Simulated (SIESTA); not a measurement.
System: Ge (space group Imma).

Computed with SIESTA 5.4.2: DFT in numerical atomic orbitals with pseudopotentials, no spin polarisation; energies at scaled volumes of the given cell, shape and fractions fixed, counted from the fit's minimum, third-order Birch-Murnaghan fit. All runs: no spin polarisation.

- k mesh: 11×11×11
- occupations: Fermi–Dirac
- smearing width: 0.05 eV
- potentials: PseudoDojo 0.4 standard, converted to PSML, two zetas on semicore shells

Predict the pressure against volume, with one curve for each functional. The cases: PBEsol; LDA.

The fitted equilibrium volumes, smallest first, are LDA 18.293, PBEsol 18.775 Å³/atom. The fitted bulk moduli, smallest first, are PBEsol 72.0, LDA 75.5 GPa. For PBEsol, the pressure falls from 3.88 GPa at volume 17.87 Å³/atom to −4.22 GPa at 20.16 Å³/atom, and changes sign near 18.78 Å³/atom. For LDA, the pressure falls from 1.85 GPa at volume 17.87 Å³/atom to −5.76 GPa at 20.16 Å³/atom, and changes sign near 18.30 Å³/atom.

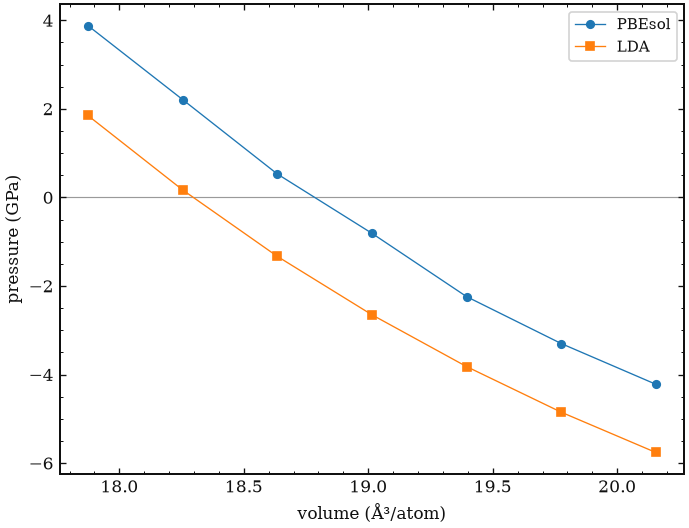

Keep in mind: mulliken charges mean little with such far-reaching orbitals; the atomic fractions, and in a volume scan the shape, are frozen while scaling, which makes layered, chain and framework solids too stiff.

Wall-clock times with 2 atoms in the input: LDA single point (7 runs), 3.3 to 4 min each; PBEsol single point (7 runs), 3.4 to 4.2 min each; LDA equation of state, 26 min; PBEsol equation of state, 26 min. They ran on one thread of AMD EPYC 7R43 (Zen 3). This isn't a like-for-like benchmark. The hosts were shared with other jobs.
